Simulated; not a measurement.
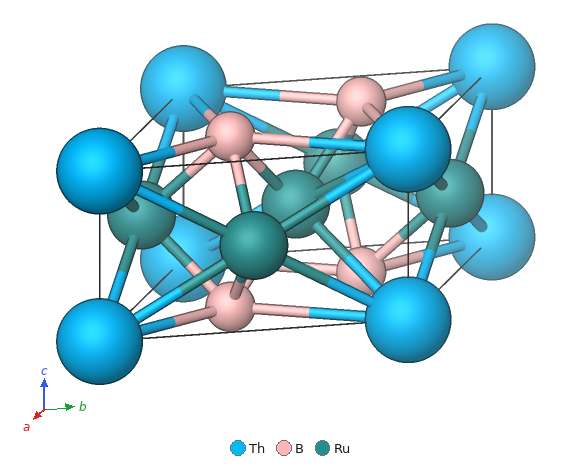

Ball-and-stick representation of a periodic structure, projected slightly off an axis. The wireframe shows the conventional unit cell.

ThB2Ru3, CeCo₃B₂ type, space group P6/mmm (No. 191), a = 5.545 Å, b = 5.545 Å, c = 3.074 Å, α = 90.00°, β = 90.00°, γ = 120.00°. It derives from a structure as deposited in the Crystallography Open Database. Earlier steps of the study may have refined or changed the cell and positions. A calculation with the program used it as input.

This one geometry was computed with an electronic-structure code (DFT, plane waves, PAW) at five levels of theory: LDA, PBEsol, PBE, PBE with spin-orbit coupling and r2SCAN.

### Which level gives the highest pressure at this volume, and what does that say about its equilibrium volume?

Highest: PBE (0.0 GPa) and PBE with spin-orbit coupling (-0.1 GPa), which points to the largest equilibrium volume. Lowest, with the smallest volume: LDA (-11.3 GPa). Levels within 0.5 GPa of each other can't be told apart.

### How does the band gap change with the level of theory?

All levels give a metal.

### Collect the results in a table.

| level | cutoff (eV) | k-mesh of the run's cell | gap (eV) | pressure (GPa) |
| --- | --- | --- | --- | --- |
| LDA | 420 | 6×6×10 | metal | -11.3 |
| PBEsol | 420 | 6×6×10 | metal | -7.0 |
| PBE | 420 | 6×6×10 | metal | 0.0 |
| PBE with spin-orbit coupling | 420 | 6×6×10 | metal | -0.1 |
| r2SCAN | 500 | 6×6×10 | metal | -2.5 |

Gaps are taken on the k-mesh, the band path or extra points of each run.

Wall-clock times with 6 atoms in the input: LDA single point, 3 s; PBEsol single point, 3 s; r2SCAN single point, 7.9 s; PBE single point, 23 s; PBE single point with spin-orbit coupling, 29 s. They ran on 4 threads of Arm Neoverse V1. Launch command: `dft run input.yaml --threads 4 --pin off --max-ram 8192MiB --backend cpu --events-out ev --progress --plain --runs-dir out`. This isn't a like-for-like benchmark. The hosts were shared, and the program was a development build.
